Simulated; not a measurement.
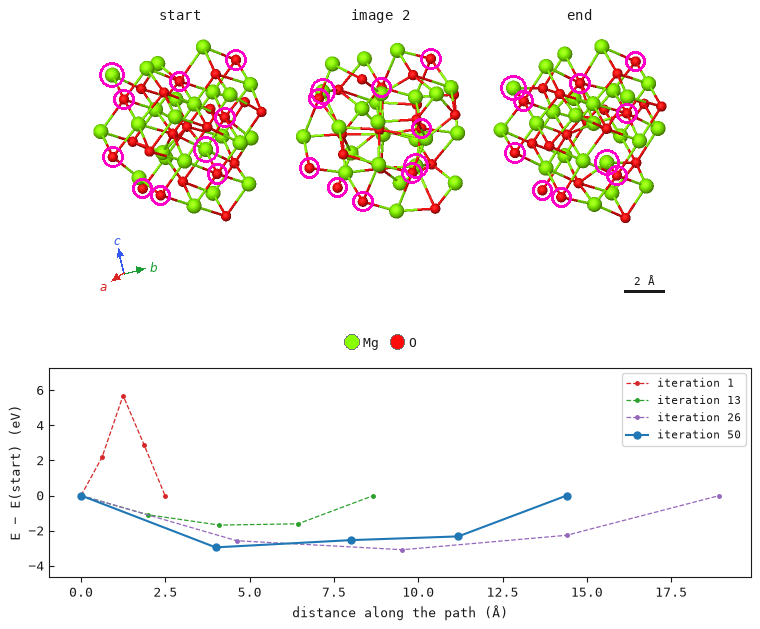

NEB run on MgO with an interstitial Mg (17 atoms in the cell). Images are numbered from 0 (start) to 4 (end). The plot follows the band through its iterations. Style: ball-and-stick. Shown: the atoms within 4.7 Å of the middle of the path, slightly off an axis. The atoms that move most are ringed. Bonds to atoms that aren't drawn are left out.

All numbers below come from DFT LDA, scalar-relativistic, plane waves, PAW. Settings: plane-wave cutoff 420 eV; k-point mesh 1 × 1 × 1; Fermi-Dirac smearing 0.02 eV; 3 movable images; climbing image; force threshold 0.05 eV/Å; iteration limit 50.

### How did the profile develop, and is the result final?

The result isn't final. The band hadn't converged when the run stopped after 50 iterations. The largest force component is 1.08 eV/Å at the start and 1.07 eV/Å at the end; unless such forces sit on atoms held in place, that end is no minimum, and the barrier measured from it can be far off. A single k-point is too coarse for this cell, so the energies are unreliable. The first iteration put the highest image at 5.70 eV. Relative to the start the highest point is image 0 at 0.00 eV and the end lies at 0.00 eV, but the profile dips to −2.95 eV at image 1 on the way, so there may be an intermediate minimum, or an end is no minimum.

Limits of the set-up: the periodic images lie only 6.2 Å apart, so the values are limited by the cell's size.

PAW datasets: the set soft_1.

The LDA path search behind this (17 atoms in its input) lasted 1.8 min of wall time on 2 threads of AMD EPYC 7R43 (Zen 3), with a peak memory of 0.47 GiB. Command: `dft run input.yaml --threads 2 --pin off --max-ram 5120MiB --backend cpu --events-out ev --progress --plain --runs-dir out`. The host was shared, and the program was a development build.
